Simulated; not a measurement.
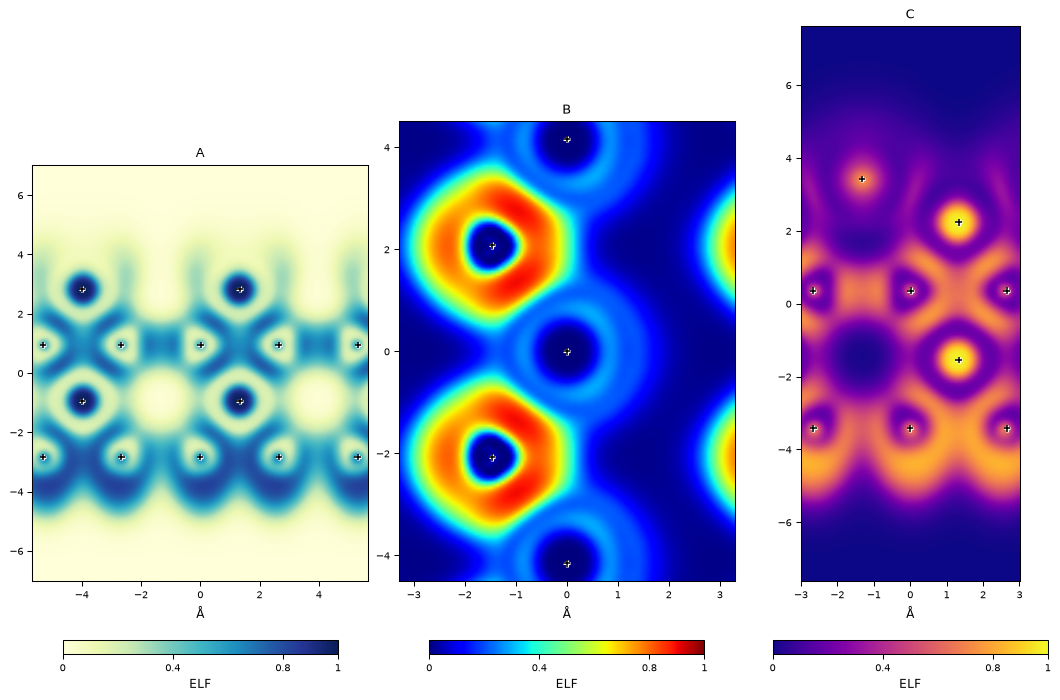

The electron localisation function of 3 systems, each on a plane through atoms (crosses mark nuclei in the plane).

Theory: DFT PBEsol, scalar-relativistic, plane waves, PAW.

System 1: InP, the (101) plane of the conventional cell. Space group F-43m.

```cif
data_structure
_symmetry_space_group_name_H-M 'P 1'
_symmetry_Int_Tables_number 1
_cell_length_a 5.8782
_cell_length_b 5.8782
_cell_length_c 5.8782
_cell_angle_alpha 90.000
_cell_angle_beta 90.000
_cell_angle_gamma 90.000
_cell_volume 203.11
loop_
_atom_site_label
_atom_site_type_symbol
_atom_site_fract_x
_atom_site_fract_y
_atom_site_fract_z
_atom_site_occupancy
In1 In 0.50000 0.50000 0.00000 1
In2 In 0.00000 0.50000 0.50000 1
In3 In 0.00000 0.00000 0.00000 1
In4 In 0.50000 0.00000 0.50000 1
P1 P 0.75000 0.75000 0.25000 1
P2 P 0.25000 0.75000 0.75000 1
P3 P 0.25000 0.25000 0.25000 1
P4 P 0.75000 0.25000 0.75000 1
```

System 2: CoSi2 (slab), the (100) plane of the calculation cell, a cut from vacuum to vacuum. Relaxed with some atoms or directions held in place (force components of up to 0.4 eV/Å remain); computed without spin polarisation.

System 3: Co4Si8Ni (slab), the (100) plane of the calculation cell, a cut from vacuum to vacuum. Not relaxed (largest force 1.7 eV/Å); spin-polarised.

```yaml
crystal:
  lattice:
    - [3.75651, 0.00000, 0.00000]
    - [0.00000, 5.31251, 0.00000]
    - [0.00000, 0.00000, 24.63477]
  atoms:
    - { symbol: Co, position: [0.50000, 0.50000, 0.34504] }
    - { symbol: Si, position: [0.00000, 0.75000, 0.34504] }
    - { symbol: Si, position: [0.00000, 0.25000, 0.34504] }
    - { symbol: Co, position: [0.00000, 0.00000, 0.42128] }
    - { symbol: Si, position: [0.50000, 0.25000, 0.42128] }
    - { symbol: Si, position: [0.50000, 0.75000, 0.42128] }
    - { symbol: Co, position: [0.50000, 0.50000, 0.49688] }
    - { symbol: Si, position: [0.00000, 0.75201, 0.49850] }
    - { symbol: Si, position: [0.00000, 0.24799, 0.49850] }
    - { symbol: Co, position: [0.00000, 0.00000, 0.57451] }
    - { symbol: Si, position: [0.50000, 0.24932, 0.57177] }
    - { symbol: Si, position: [0.50000, 0.75068, 0.57177] }
    - { symbol: Ni, position: [0.00000, 0.50000, 0.62269] }
```

Match each panel to its system.

Panel A is system 2, CoSi2: the plane holds Si and Co. Co–Si (2.30 Å): the ELF peaks at about 0.70 in the valence shell of Si, 0.9 Å from its nucleus, and is about 0.50 at the midpoint. Panel B is system 1, InP: the plane holds In and P. In–P (2.55 Å): the ELF peaks at about 0.90 in the valence shell of P, 0.9 Å from its nucleus, and is about 0.55 at the midpoint. Panel C is system 3, Co4Si8Ni: the plane holds Si, Co and Ni. Co–Si (2.30 Å): the ELF peaks at about 0.70 in the valence shell of Si, 0.9 Å from its nucleus, and is about 0.50 at the midpoint.

Wall times: PBEsol cell relaxation (2 atoms), 15 s on one thread of Arm Neoverse N1; PBEsol single point (13 atoms), 81 s on 4 threads of Arm Neoverse V2; PBEsol relaxation (12 atoms), 1.9 min on 2 threads of Arm Neoverse V2. Launch command of the longest: `dft run input.yaml --threads 2 --pin off --max-ram 5120MiB --backend cpu --events-out ev --progress --plain --runs-dir out`. The times give a sense of scale, and aren't a controlled comparison. The hosts were shared, so the times are rough. The program was a development build.
